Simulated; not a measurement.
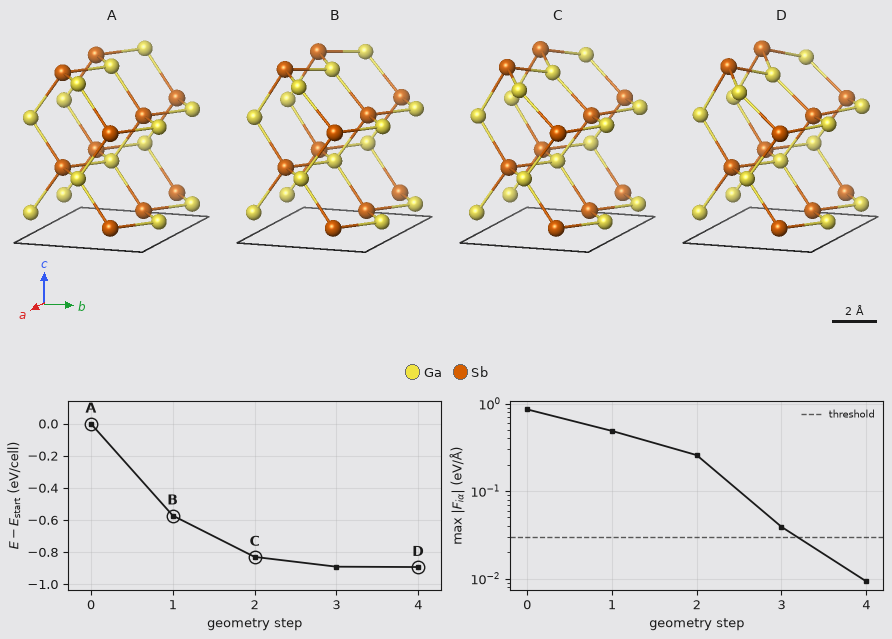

Frames of a constrained relaxation of a slab of composition GaSb (cut from the F-43m phase), marked on the history of the run. A ball-and-stick model of the cell of the calculation, outlined in the plane, without the vacuum (origin shifted), seen slightly off an axis.

Case: clean slab, lower planes held. The slab is the (1 1 0) face of GaSb. 8 atoms are held fixed.

Level of theory: DFT PBE, scalar-relativistic, plane waves, PAW.

Input
```yaml
crystal:
  lattice:
    - [8.7876985899, 0.0, 0.0]
    - [0.0, 6.2138412639, 0.0]
    - [0.0, 0.0, 22.5907739424]
  atoms:
    - { symbol: Ga, position: [0.25, 0.5, 0.354126867] }
    - { symbol: Ga, position: [0.75, 0.5, 0.354126867] }
    - { symbol: Sb, position: [0.5, 0.25, 0.354126867] }
    - { symbol: Sb, position: [0.0, 0.25, 0.354126867] }
    - { symbol: Ga, position: [0.5, 0.0, 0.4513756223] }
    - { symbol: Ga, position: [0.0, 0.0, 0.4513756223] }
    - { symbol: Sb, position: [0.75, 0.75, 0.4513756223] }
    - { symbol: Sb, position: [0.25, 0.75, 0.4513756223] }
    - { symbol: Ga, position: [0.75, 0.5, 0.5486243777] }
    - { symbol: Ga, position: [0.25, 0.5, 0.5486243777] }
    - { symbol: Sb, position: [0.0, 0.25, 0.5486243777] }
    - { symbol: Sb, position: [0.5, 0.25, 0.5486243777] }
    - { symbol: Ga, position: [0.0, 0.0, 0.645873133] }
    - { symbol: Ga, position: [0.5, 0.0, 0.645873133] }
    - { symbol: Sb, position: [0.25, 0.75, 0.645873133] }
    - { symbol: Sb, position: [0.75, 0.75, 0.645873133] }
basis:
  ecutwfc: 420
kpoints:
  mp_grid: { grid: [2, 3, 1] }
hamiltonian:
  xc: pbe
scf:
  occupations: { method: gaussian, width: 0.1 }
output:
  forces: true
  eigenvalues: true
  write_density: true
  write_potential: true
  elf: true
  volumetric_format: npy
relax:
  adjacent_minimum: "off"
  f_tol: 0.03
  max_steps: 70
  constraints: [{ sites: [0, 1, 2, 3, 4, 5, 6, 7] }]
efield:
  axis: 3
  dipole_correction: true
  ramp_width: 0.04
```

Launched with:
```bash
dft run input.yaml --threads 4 --pin off --max-ram 10240MiB --backend cpu --events-out ev --progress --plain --runs-dir out
```

**What happens along the run?**

The energy falls by 0.893 eV per cell of the calculation in 4 geometry steps. Largest force component left free by the constraints: 0.86 eV/Å at the start, 0.0093 eV/Å at the end. The largest moves, 0.57 Å, are those of Ga13 and Ga14. Ga13 goes at 41° to the normal (−c side). By element the largest moves are Ga 0.57 Å, Sb 0.31 Å. The cell doesn't change. Among the contacts that change: Sb7–Ga9 2.691 → 2.785 Å, Sb11–Ga13 2.691 → 2.650 Å, Ga13–Sb15 2.691 → 2.664 Å, Ga10–Sb15 2.691 → 2.705 Å. Bond angles that change, for instance: Ga10–Sb15–Ga13 109.5° → 91.3°, Sb11–Ga13–Sb15 109.5° → 123.3°, Ga5–Sb12–Ga14 109.5° → 95.9°. From step 0 to 1: Ga atoms move most (0.19 Å), energy −0.572 eV per cell of the calculation. From step 1 to 2: Ga atoms move most (0.19 Å), energy −0.257 eV per cell of the calculation. From step 2 to 4: Ga atoms move most (0.18 Å), energy −63.2 meV per cell of the calculation.

Time and hardware: a run of the PBE relaxation behind this (16 atoms in its input) took 2.5 min (wall time) on 4 threads of Arm Neoverse V1, with a peak memory of 2.6 GiB. The host was shared, and the program was a development build.
